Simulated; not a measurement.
Consider TiAl$_{3}$.

```cif
data_structure
_symmetry_space_group_name_H-M 'P 1'
_symmetry_Int_Tables_number 1
_cell_length_a 5.5833
_cell_length_b 5.5833
_cell_length_c 3.9480
_cell_angle_alpha 90.000
_cell_angle_beta 90.000
_cell_angle_gamma 90.000
_cell_volume 123.07
loop_
_atom_site_label
_atom_site_type_symbol
_atom_site_fract_x
_atom_site_fract_y
_atom_site_fract_z
_atom_site_occupancy
Ti1 Ti 0.00000 0.50000 0.00000 1
Ti2 Ti 0.50000 0.00000 0.00000 1
Al1 Al 0.73146 0.26854 0.50000 1
Al2 Al 0.26854 0.73146 0.50000 1
Al3 Al 0.73146 0.73146 0.50000 1
Al4 Al 0.26854 0.26854 0.50000 1
Al5 Al 0.50000 0.50000 0.00000 1
Al6 Al 0.00000 0.00000 0.00000 1
```

Space group P4/mmm; a cell that goes back to a database of computed crystals (as listed there, or changed since), not necessarily the ambient phase; not relaxed (largest force 1.4 eV/Å); computed without spin polarisation; PAW files of the earlier set (soft_1).

All numbers below come from an electronic-structure code, DFT PBEsol, scalar-relativistic, plane waves, PAW.

Question: What can the converged valence pseudo-density and electron localisation function tell about the bonding?

Answer: Ti–Al (2.79 Å): the density is about 0.22 e/Å³ at the midpoint; the ELF is about 0.35 at the midpoint.

Question: Metal or insulator at this level of theory?

Answer: It is gapless in this calculation (a metal or semimetal).

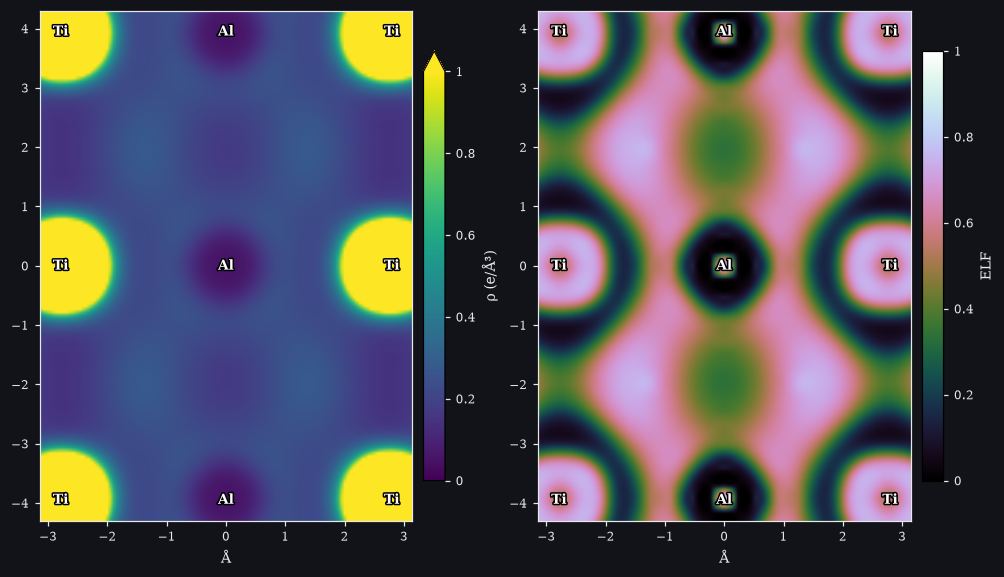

Computed valence pseudo-density and electron localisation function on the (010) plane of the conventional cell, in this order. 

In a PAW calculation such maps are meaningful between the atoms, not at the nuclei.

Run time: the PBEsol single point behind this (8 atoms in its input) took 9.5 s of wall time on 4 threads of Arm Neoverse V1, with a peak memory of 0.69 GiB. The command was `dft run input.yaml --threads 4 --pin off --max-ram 8192MiB --backend cpu --events-out ev --progress --plain --runs-dir out`. The host was shared, and the program was a development build.
